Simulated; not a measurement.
# Band-structure calculation, with input and output: CoSi

CoSi (2 atoms in the cell), computed with DFT PBE, scalar-relativistic, plane waves, PAW, spin-polarised.

The structure comes from a database or a generator, so it may or may not be a known phase. Figures and captions count atoms from 1; the log counts them from 0 in places.

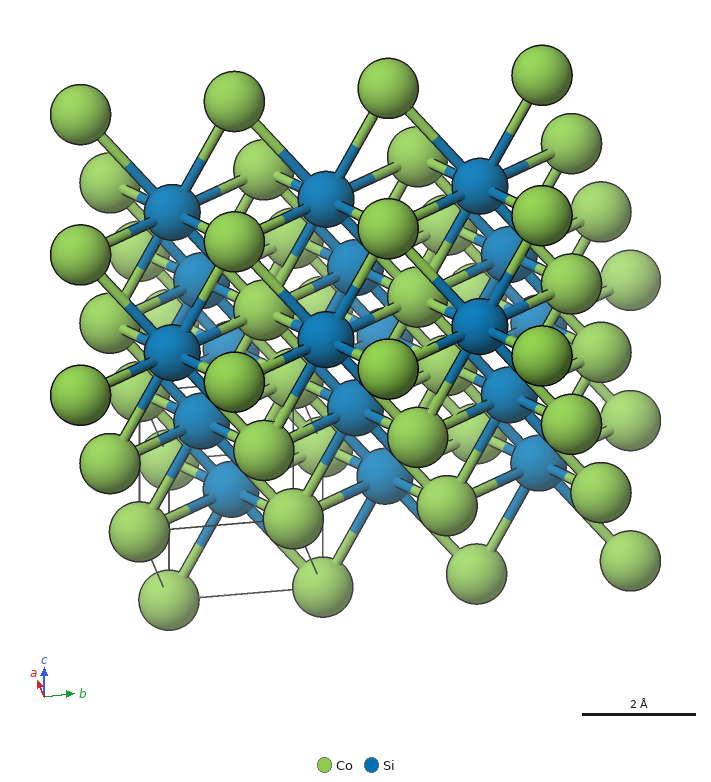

Fig. 1: The structure as given in the input (ball-and-stick view of the cell of the calculation, repeated 3 × 3 × 2, seen at an oblique angle). An atom can appear more than once, as a periodic image. Near neighbours in the periodic cell (some may lie outside the picture): Co has 8 Si at 2.41 Å; Si has 8 Co at 2.41 Å.

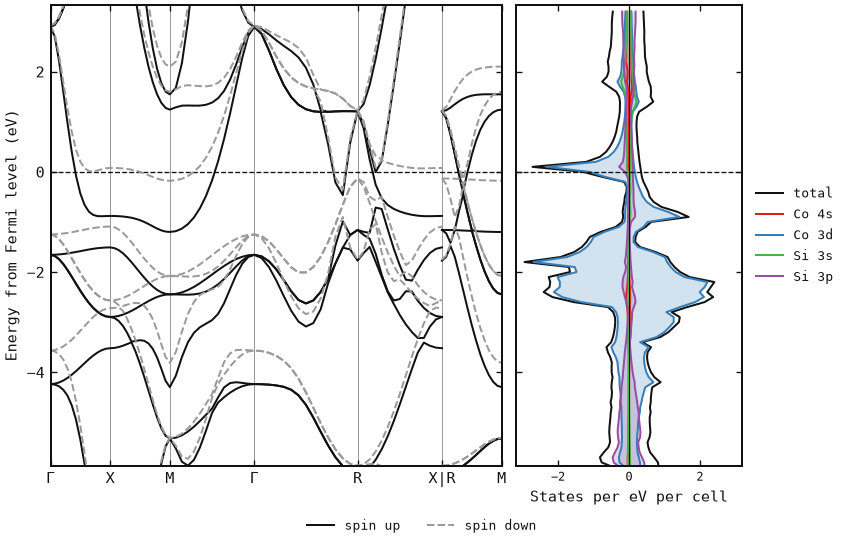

Fig. 2: Band structure along Γ–X–M–Γ–R–X|R–M and density of states (projected on Löwdin-orthogonalised atomic shells), with energies from the Fermi level. Bands cross the Fermi level: a metal at this level of theory.

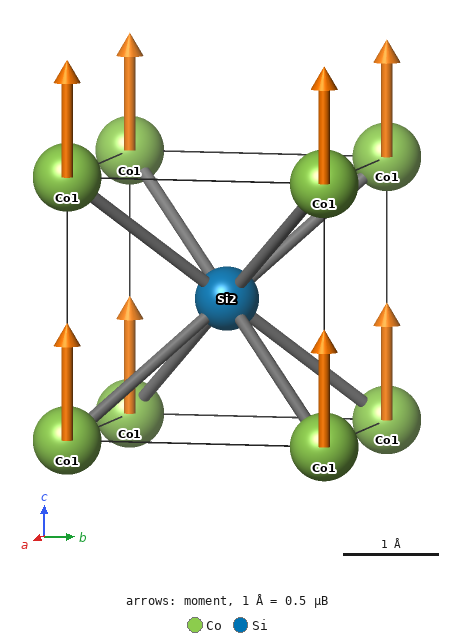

Fig. 3: Magnetic moments of the sites as orange arrows (ball-and-stick view of the cell of the calculation, seen slightly off an axis; atoms are numbered from 1 in the order of the input); small moments hardly show. The run is collinear, so the axis drawn is arbitrary. Site moments: Co1 (0.62 μB). They are counted near the atoms and needn't add up to the moment of the cell.

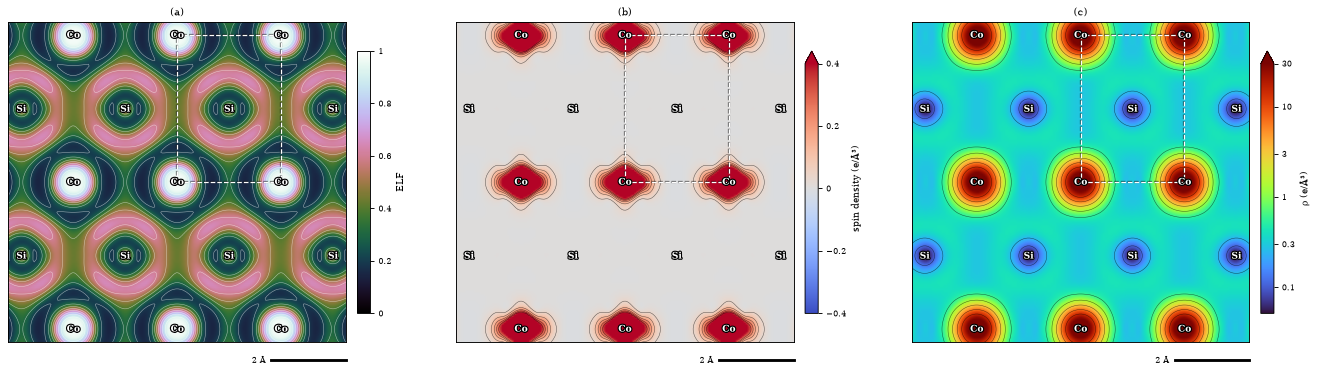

Fig. 4: (a) ELF; (b) magnetisation density (up minus down); (c) valence pseudo-density on the (011̄) plane of the conventional cell. Atoms in the plane: Co and Si. Co–Si (2.41 Å): ρ at the midpoint is about 0.41 e/Å³; the ELF is about 0.45 at the midpoint. Away from the nuclei the density in this plane falls to 0.27 e/Å³ at its lowest. The strong features right at Co lie inside the PAW spheres (semicore, d or f shells) and say nothing about bonding. The cell of the calculation (2 atoms) carries 0.6 μB net. The fields are those of the smooth PAW valence density.

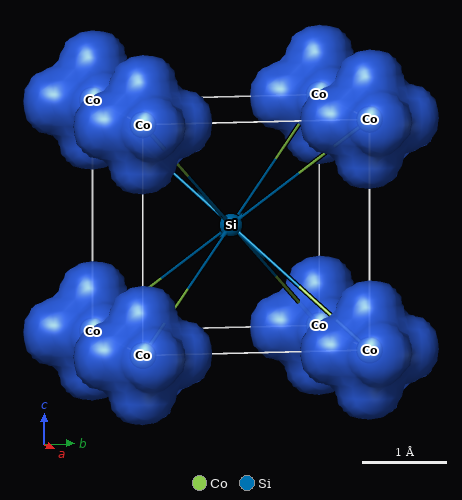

Fig. 5: Isosurface of the spin density (up minus down) at +0.08 e/Å³ (blue), seen slightly off an axis. Sticks mark near contacts. The outline is the cell set on symmetry axes. The cell of the calculation (2 atoms) carries 0.6 μB net.

These pictures come from the run below.

Input
```yaml
crystal:
  lattice:
    - [2.7854125091, 0.0, 0.0]
    - [0.0, 2.7854125091, 0.0]
    - [0.0, 0.0, 2.7854125091]
  atoms:
    - { symbol: Co, position: [0.0, 0.0, 0.0], spin: 0.68 }
    - { symbol: Si, position: [0.5, 0.5, 0.5] }
basis:
  ecutwfc: 420
kpoints:
  mp_grid: { grid: [20, 20, 20] }
  band_path:
    path:
      - [[0.0, 0.0, 0.0], [0.0, 0.5, 0.0], [0.5, 0.5, 0.0], [0.0, 0.0, 0.0], [0.5, 0.5, 0.5], [0.0, 0.5, 0.0]]
      - [[0.5, 0.5, 0.5], [0.5, 0.5, 0.0]]
    npoints: 14
hamiltonian:
  xc: pbe
scf:
  occupations: { method: gaussian, width: 0.1 }
  n_extra_bands: 6
output:
  forces: true
  stress: true
  eigenvalues: true
  populations: true
  dos: { projected: true, de: 0.02, nscf_kmesh: { grid: [24, 24, 24] } }
  bader: true
  write_density: true
  write_potential: true
  elf: true
  volumetric_format: npy
magnetization:
  spin_polarized: true
checkpoint:
  read: start.run
  write: ck
  compress: false
  write_wavefunctions: false
  write_every: 100000
```

Run as:
```bash
dft run input.yaml --threads 1 --pin off --max-ram 2560MiB --backend cpu --events-out ev --progress --plain --runs-dir out
```

The program's output
```
Warning: checkpoint.read: spin seed differs: saved 1e6b48b1183e…, current edf009789106…; the loaded state replaces the seed-built initial guess (but the starting_ns of a DFT+U solve that opens without the state's occupation matrices), so the run may converge into the producing seed's basin, or, where the symmetry group that follows from this deck's starting moments and starting_ns does not hold the saved magnetisation, lose that magnetisation at its first build. Where atoms have moved since the state was saved, this difference can also decide whether moments are moved with them. A self-consistent run of this deck without the state starts from its starting moments and, under a DFT+U term, its starting_ns
scf.n_extra_bands = 6 over 11 filled bands (N_el = 21.0): the run solves 17 bands
Engine: dft, aarch64-unknown-linux-gnu
Pseudopotentials: kind: paw
Pseudopotential: Co, paw, valence charge 17, recommended cutoff 420 eV (normal), Co.paw
Pseudopotential: Si, paw, valence charge 4, recommended cutoff 420 eV (normal), Si.paw
Functional definition: PBE
  parameter kappa = 0.804
  parameter beta = 0.06672455060314922
  exchange = pbe_x(kappa = kappa, mu = beta*pi^2/3)
  correlation = pbe_c(beta = beta)
Crystal: 2 atoms, lattice volume = 21.611 Å³
Basis set: ecut = 420 eV, 437 PW (Γ), exchange–correlation on 40×40×40 points (8 copies of the dense FFT grid, shifted against one another)
Bands: 17, of which v1, the nominal top of the filled ones, is band 11 counted from 1 (10 counted from 0)
Symmetry: 48 space group operations
Space group: Pm-3m (ITA 221), of the structure as read, at distance tolerance 2.8e-5 Å
Magnetic group: BNS 221.92 (UNI 1594), of the structure as read, at distance tolerance 2.8e-5 Å
k-points: 286 of 8000
Non-local potential: Co, projectors of the file, l = 0: 3, l = 1: 2, l = 2: 3, l = 3: 1
Non-local potential: Si, projectors of the file, l = 0: 2, l = 1: 2, l = 2: 2
PAW form: soft (Blöchl's): semilocal exchange-correlation on the pseudo side does not see the compensation charge
PAW one-centre angular grid: Co, 590 points (default); XC on 64 Gauss nodes
PAW one-centre angular grid: Si, 110 points (default); XC on 64 Gauss nodes
Initial density: read from a saved state, or passed on in memory by an earlier SCF of this step, an earlier step, the calling program or the single point that the run made first
Stability of the state it starts from, as read at its close in the collinear treatment: not read negative (Ritz values of 1 − χ₀K, real part plus size of imaginary part, from -0.11 to 0.52, by its mixing steps under the symmetry group of the SCF that read it); its run was given moments
Starting moments: Σ|m| = 0.68 μB on 1 of 2 sites; this step starts from the density that it was given
Initial wavefunctions: pseudopotential atomic-orbital guess
Functional: x = pbe(κ = 0.804, μ = 0.2195149727645171), c = pbe(β = 0.06672455060314922)
iter 1 solved again at ethr=1.87e-7 eV; its pass at ethr=3.10e-3 eV (dr2=3.94e-5 eV) is discarded
SCF iter   1: F=—  HF=-5762.765211 eV  |F-HF|=—  |Δ(HF+E_count)|=         —  Δρ=2.36e-7 (↑1.42e-7 ↓2.36e-7)  dr2=2.37e-11  dr2_m=7.05e-13  M=0.617 μB ∫|m|=0.655 μB  β_m=0.30  ethr=1.87e-7  ⟨swp⟩=3.0  Hψ=70937  notcnv=0
eigensolver tolerance schedule: the retry pair's looser diagonalisation over-reported the residual by 1660821.67 of it (diagonalisation noise at an unbounded share of the residual, at the tolerance the schedule requests for it); recorded, not acted on — ethr = c·dr2/N_el stays at c = 1.0e-1
preconditioner: auto → none  [metal: Δε(μ)=0.008 eV  Ē_g=11.674 eV  σ=0.100 eV  W_gap=0.05  n_scr=6 (ndim 8)  ℏωp=28.8 eV  f_vac=0.000  D(μ)=2.01/eV (n_scr^D=26)]
SCF iter   2: F=-5762.765211 eV  HF=-5762.765211 eV  |F-HF|=1.95e-10  |Δ(HF+E_count)|=   1.89e-8  Δρ=7.43e-7 (↑4.03e-7 ↓7.43e-7)  dr2=2.06e-10  dr2_m=6.11e-12  M=0.617 μB ∫|m|=0.655 μB  ethr=1.00e-12  ⟨swp⟩=8.9  Hψ=55585  notcnv=0
SCF 1 converged in 2 iterations: F = -5762.765211 eV  dr2 = 2.06e-10
  greatest PAW one-centre occupation: 1.001 electrons in one spin orbital (limit 2), on the Co atom at site 0 (counted from 0), in its partial waves of l = 1
NSCF: frozen V_eff on 86 k-points
NSCF: frozen V_eff on 455 k-points
SCF converged after 2 iterations
Magnetization: 0.6169 μB (10.8085 up, 10.1915 down)
Absolute magnetization: 0.6549 μB (∫|ρ↑−ρ↓|, with the PAW one-centre terms)
Spin contamination: 0.0102 ħ² per cell (⟨S²⟩ above its minimum at these occupations)
Per-site moments (μB) at R_I (Å): [(0.622168551359814, 0.995048172071066), (0.009002543666711407, 0.995048172071066)]
Free energy (F): -5762.765211 eV
Harris-Foulkes:  -5762.765211 eV  (|F-HF|=1.95e-10)
Internal energy: -5762.755149 eV  (E = F + TS)
E sigma→0 (E₀):  -5762.760180 eV
Entropy (-TS):   -0.010062 eV (-5.031 meV/atom)
Fermi energy:    17.423184 eV
--- Per-component energies (eV) ---
  E_band       = -231.493873
  E_kinetic    = 502.537537
  E_local      = -3497.143484  (includes V_loc(G=0)·N_el)
  E_nonlocal   = 481.304461
  E_hartree    = 1516.908608
  E_xc         = -217.106730
  E_vxc        = -256.001757  (∫ρ·V_xc dr)
  E_paw        = -2030.494702  (= ΣΔE_a)
  E_vpaw       = -496.009073  (= ΣTr[D̂ρ^β])
  E_aug_tail   = 0.000104  (compensation charges beyond the density's cutoff)
  E_ewald      = -2518.760943
  E_smearing   = -0.010062  (= −TS)
  E_closure    = 0.000000  (closes the sum)
  Σ components = -5762.765211   (vs F -5762.765211, Δ=0.00e0)
--- Forces (eV/Å), atoms counted from 1 ---
  atom   1  Co    -0.00000000    -0.00000000     0.00000000
  atom   2  Si     0.00000000    -0.00000000     0.00000000
  max |Σ_I F_I| component: 3.16e-30 eV/Å
--- Stress (GPa, compression-positive) ---
        0.006541      -0.000000       0.000000
       -0.000000       0.006541      -0.000000
       -0.000000      -0.000000       0.006541
  P = ⅓ Tr σ = 0.0065 GPa (0.065 kbar)
--- Band table (eV; the first three rows and the last of 572) ---
  k-point 0 ↑: bands = ["-78.2437", "-41.5321", "-41.5321", "-41.5321", "3.1257", "13.1862", "13.1862", "15.7676", "15.7676", "15.7676", "20.3172", "20.3172", "20.3172", "24.7486", "24.7486", "29.2344", "36.8095"]
  k-point 1 ↑: bands = ["-78.2436", "-41.5335", "-41.5320", "-41.5320", "3.1738", "13.1656", "13.2019", "15.7244", "15.7244", "15.7711", "19.9570", "20.4015", "20.4015", "24.7344", "25.0848", "29.3974", "36.2964"]
  k-point 2 ↑: bands = ["-78.2433", "-41.5376", "-41.5317", "-41.5317", "3.3178", "13.0908", "13.2482", "15.6054", "15.6054", "15.7814", "19.1520", "20.6441", "20.6441", "24.6921", "25.7949", "29.9188", "35.2023"]
  k-point 285 ↓: bands = ["-77.4894", "-40.8547", "-40.8547", "-40.8547", "11.5542", "11.5542", "11.5542", "15.6713", "17.2908", "17.2908", "18.6516", "18.6516", "18.6516", "21.0437", "21.0437", "21.0437", "26.7277"]
--- Löwdin populations: 2 sites ---
  site symbol       q [e]    m [muB]
     0     Co     16.6376     0.5890
     1     Si      4.0772     0.0524
  spilling = 0.013582 (of n_electrons = 21.000000)
--- Bader charges: 2 sites ---
  site symbol  charge [e]  shift [e]    m [muB]
     0     Co     -0.3925     0.0013     0.6152
     1     Si      0.3925     0.0013     0.0018
  estimated error of the sums over rays = 4.2e-4 e
```

File bader_charges.tsv
```
# site	symbol	x_ang	y_ang	z_ang	partial_charge_e	electrons	volume_ang3	relative_density_drop	shared_charge_e	partial_wave_shift_e	spin_moment_mub
# quadrature_error_electrons = 4.2e-4
0	Co	0.0000	0.0000	0.0000	-0.39250	27.39250	10.94	-	-0.39250	0.00125	0.61515
1	Si	1.3927	1.3927	1.3927	0.39250	13.60750	10.67	-	0.39250	0.00125	0.00179
```

File populations.tsv
```
# site	symbol	l	j	q_up	q_dn
# orbitals = lowdin
# n_electrons = 21.000000
# spilling = 0.013582
0	Co	0_3S	-	0.985769	0.985781
0	Co	0_4S	-	0.264833	0.266057
0	Co	1_3P	-	2.997046	2.996662
0	Co	2_3D	-	4.365659	3.775786
1	Si	0_3S	-	0.618816	0.610526
1	Si	1_3P	-	1.445982	1.401850
```

Summary

- outcome: converged
- space group (tolerance 0.01 Å): Pm-3m (221)
- electrons treated: 21
- free energy: −5762.7652 eV
- Fermi energy: 17.423 eV
- gap on the k-point mesh: none (metallic)
- net moment of the cell: 0.62 μB
- integrated absolute moment: 0.65 μB
- pressure: 0.01 GPa
- largest force (length of the vector): under 0.001 eV/Å
- hardware: 1 thread of Arm Neoverse V1, 24 GiB of memory available, shared host
- wall time: 41 s
- peak memory: 0.44 GiB

Remarks

Warnings of the run: no lower state was ruled out.
